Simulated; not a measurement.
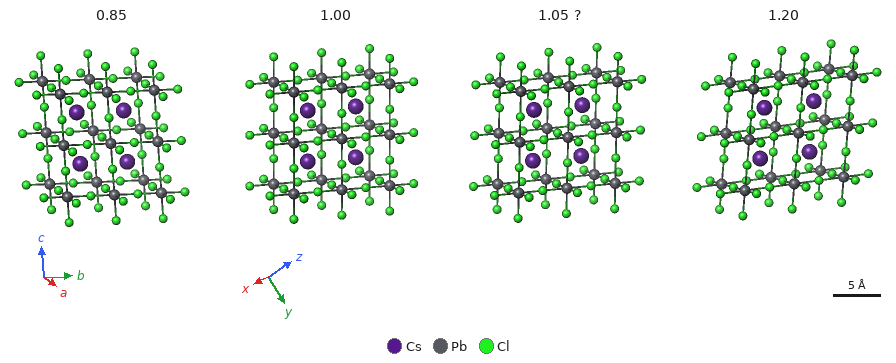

Energy scan for a crystal of CsPbCl$_{3}$ (R32), in which the ratio of the cell's length along z to its lengths across, counted as 1 for the reference, is changed at fixed volume (a c/a path), with the atoms kept at their fractional coordinates. x, y and z are the Cartesian axes of the input. Style: ball-and-stick. Shown: the cell of the calculation, repeated 1 × 2 × 2 with one cell outlined, slightly off an axis.

Method: DFT PBEsol, scalar-relativistic, plane waves, PAW. (plane-wave cutoff 420 eV; k-point mesh 6 × 6 × 6; occupations gaussian; smearing width 0.05 eV; no spin polarisation). Energies (free energies at the smearing named) are counted from the relaxed crystal.

| axial ratio over its reference value | E − E(ref) (meV/atom) |
| --- | --- |
| 0.85 | 19.8 |
| 0.92 | 5.0 |
| 0.96 | 1.2 |
| 1.00 | 0.0 |
| 1.05 | ? |
| 1.10 | 6.3 |
| 1.20 | 23.7 |

Q: One row is withheld. What is its energy?

A: A straight line between the two neighbours gives 3.1 meV/atom. A cubic through the four nearest rows (0.96, 1.00, 1.10, 1.20) gives, with Lagrange weights, (−0.2790)(1.2) + (0.8437)(0.0) + (0.4821)(6.3) + (−0.0469)(23.7) = 1.6 meV/atom. The calculation gives 1.6 meV/atom, so the cubic is right to the digits shown and the straight line 1.5 meV/atom too high, as the curve bends upwards here.

The whole profile:

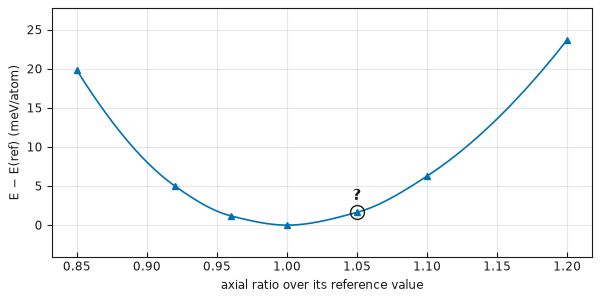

Timing: 7 of the runs behind this (PBEsol single point; inputs of 5 atoms) took 25 to 45 s of wall time each (median 26 s), on one thread of Intel Xeon at 2.5 GHz (Skylake/Cascade Lake). Launch command: `dft run input.yaml --threads 1 --pin off --max-ram 2560MiB --backend cpu --events-out ev --progress --plain --runs-dir out`. The hosts were shared with other jobs. The program was a development build.
